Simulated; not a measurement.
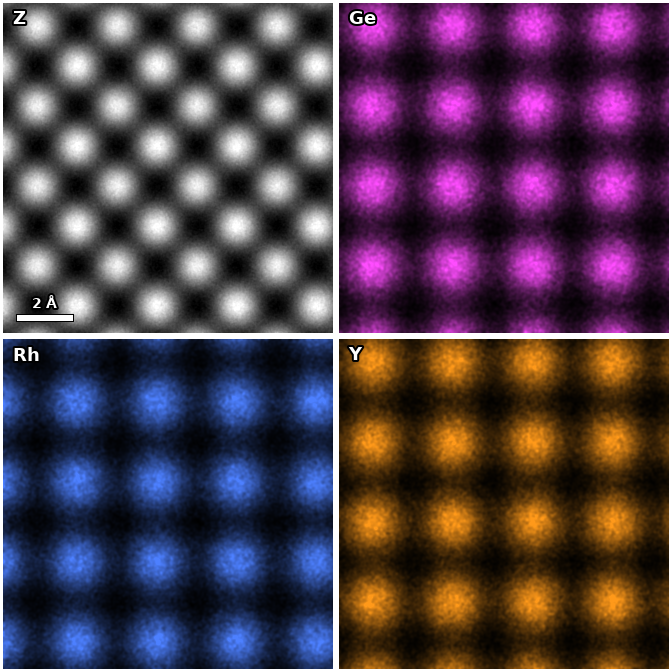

A crystal along [001]. Panel Z: The image is simulated as a sum over atoms of Z^1.7, blurred by a 1.30 Å probe (no channelling). The probe carries 25 % of its weight in a tail 2.5 times as wide. Shot noise was added. The other panels are simulated element maps (the number of atoms of one element along the beam, blurred by 1.7 Å, with counting noise; each on its own scale, no channelling).

Which columns does each element occupy?

Answer. The projected cell (2.91 × 2.91 Å, 90°) holds 2 columns: 1 of Y + 2 Ge and 1 of Rh. Columns shared by several elements: Y + 2 Ge.

The crystal is YGe2Rh2 (I4/mmm, No. 139). Atomic positions: coordinates from a relaxation with DFT, PAW plane waves, r2scan, spin-orbit.

The run behind this (5 atoms in its input) took 3.8 min of wall time on 2 threads of Arm Neoverse V1. The host was shared, and the program was a development build.
